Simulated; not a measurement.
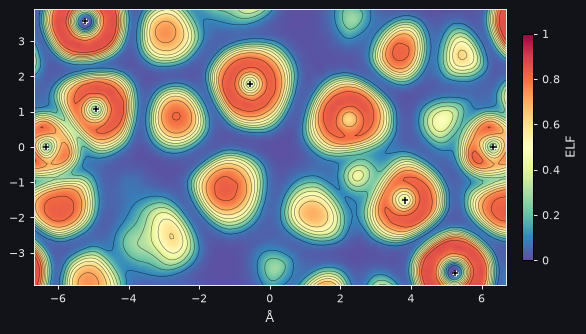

The electron localisation function on a plane through atoms (crosses mark nuclei in the plane).

Method: DFT PBE, scalar-relativistic, plane waves, PAW.

Candidates:
A. Si, a = 5.47 Å, b = 5.47 Å, c = 5.47 Å, α = 90.00°, β = 90.00°, γ = 90.00°. Space group Fd-3m.
B. SrMoO₄, a = 5.27 Å, b = 5.27 Å, c = 11.52 Å, α = 90.00°, β = 90.00°, γ = 90.00°. Space group I4₁/a; changed on purpose from its base cell (volume × 0.88, shape and atoms relaxed); computed pressure about 11 GPa in this cell; computed without spin polarisation.
C. Bi₂MoO₆, a = 5.68 Å, b = 16.50 Å, c = 5.71 Å, α = 90.00°, β = 90.00°, γ = 90.00°. Space group Pca2₁; computed without spin polarisation.

Which candidate gave the map?

Answer. Candidate B: SrMoO₄ on the (111) plane of the conventional cell, which holds Sr, Mo and O. Mo–O (1.77 Å): the ELF peaks at about 0.75 in the valence shell of O, 0.5 Å from its nucleus, and drops to about 0.35 between the two atoms. Sr–O (2.51 Å): the ELF is about 0.10 at the midpoint: a largely ionic contact.

Wall times: PBE fixed-volume relaxation (12 atoms), 38 s on 4 threads; PBE cell relaxation (2 runs, 2 to 36 atoms), 1.9 s to 6.5 min each on 2 to 8 threads. They ran on various AMD EPYC and Intel Xeon processors. This isn't a like-for-like benchmark. The hosts were shared with other jobs. The program was a development build.
